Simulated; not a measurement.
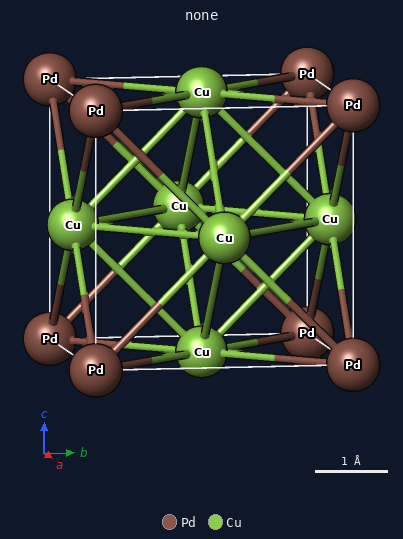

A crystal of Cu3Pd (set up in Pm-3m), relaxed (cell and atoms) with several dispersion corrections. The picture shows the result with none. The picture is a ball-and-stick view of the cell of the calculation, seen slightly off an axis.

Computed with an electronic-structure code: PBEsol, built-in PAW. Set-up: plane-wave cutoff 420 eV; k-point mesh 7 × 7 × 7; occupations fermi-dirac; smearing width 0.05 eV; no spin polarisation; cell and atoms relaxed; force threshold 0.01 eV/Å.

```tsv
dispersion correction	volume (Å³/atom)	a (Å)
none	12.211	3.655
D3(BJ)	11.721	3.606
D4	?	?
D3(BJ)-ATM	11.874	3.622
```

Question: One row is withheld. What does the calculation give there?

Answer: With D4 the volume falls between D3(BJ)-ATM (11.874) and none (12.211). The calculation gives 11.959 Å³/atom (a = 3.630 Å). In order of volume: D3(BJ) < D3(BJ)-ATM < D4 < none; the spread is 4.2 %.

Cost: 4 timed runs behind this (inputs of 4 atoms) needed 7.6 to 11 s of wall time each, on 2 threads of AMD EPYC 7R13 (Zen 3). The hosts were shared with other jobs. The program was a development build.
